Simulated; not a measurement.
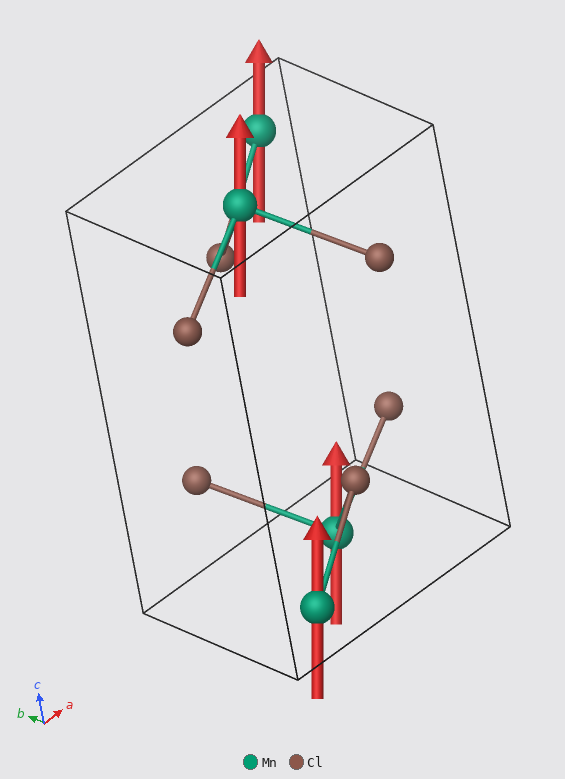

We look at a ball-and-stick model of the crystal slightly off an axis. One cell (the run's own, in a reduced setting) is framed, with atoms on its boundary repeated. Arrows are the site magnetic moments above 0.25 μB (those induced on non-metal atoms are left out); longer means larger, and red and blue are up and down (without spin-orbit coupling the axis itself is arbitrary).

This is the state reached for MnCl₃. Setup: DFT PBE+D3(BJ), scalar-relativistic, plane waves, PAW; E_cut = 420 eV, k-points about 0.21 Å⁻¹ apart, Gaussian smearing of 0.1 eV, collinear spins.

### What do the arrows say about the order?

Ferromagnetic (within this cell). Site moments: 2 Mn +3.6 μB. The net spin moment of the whole cell is 8.0 μB, including what lies between the atoms and on sites without an arrow.

Provenance: a structure based on an entry of the Crystallography Open Database. Relaxation method: DFT PBE+D3(BJ), scalar-relativistic, plane waves, PAW.

Cost: the PBE+D3(BJ) cell relaxation behind this (8 atoms in its input) took 43 s (wall time) on 2 threads of Intel Xeon Platinum 8375C (Ice Lake), with a peak memory of 0.88 GiB. The host was shared, and the program was a development build.
